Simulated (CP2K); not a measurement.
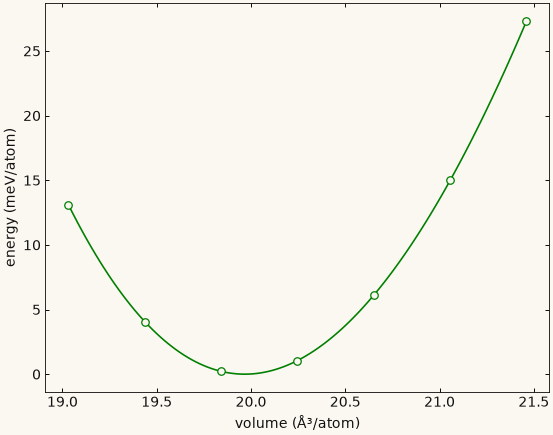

Plotted: energy against volume for AlP, space group F-43m (No. 216).

The given structure:
```xyz
2
Lattice="3.8544 0.0000 0.0000 1.9272 3.3380 0.0000 1.9272 1.1127 3.1471" Properties=species:S:1:pos:R:3 pbc="T T T"
P     5.7817    3.3380    2.3604
Al    0.0000    0.0000    0.0000
```

Calculation (CP2K 2026.2): DFT in Gaussian orbitals with a plane-wave density, no spin polarisation; energies at scaled volumes of the given cell, shape and fractions fixed, counted from the fit's minimum, third-order Birch-Murnaghan fit. Level: LDA.

```tsv
setting	value
k mesh	8×8×8
occupations	Fermi–Dirac
smearing width	0.1 eV
potentials	GTH PADE with UZH TZVP basis
density cutoff	6123 eV
program settings	ngrids 4, basis sets P TZVP-MOLOPT-PBE-GTH-q5, basis sets Al TZVP-MOLOPT-PBE-GTH-q3, cutoff ry 450 Ry, rel cutoff ry 60 Ry
```

From this curve and the settings, what does the calculation give for the pressure at the same points?

The pressure falls from 4.67 GPa at volume 19.03 Å³/atom to −5.51 GPa at 21.46 Å³/atom, and changes sign near 19.97 Å³/atom.

| volume (Å³/atom) | pressure (GPa) |
| --- | --- |
| 19.03 | 4.67 |
| 19.44 | 2.52 |
| 19.84 | 0.57 |
| 20.25 | −1.19 |
| 20.65 | −2.78 |
| 21.06 | −4.22 |
| 21.46 | −5.51 |

Time and hardware: the LDA equation of state behind this (2 atoms in its input) took 2.6 min of wall time on one thread of Arm Neoverse V1. The host was shared, so the time is rough.
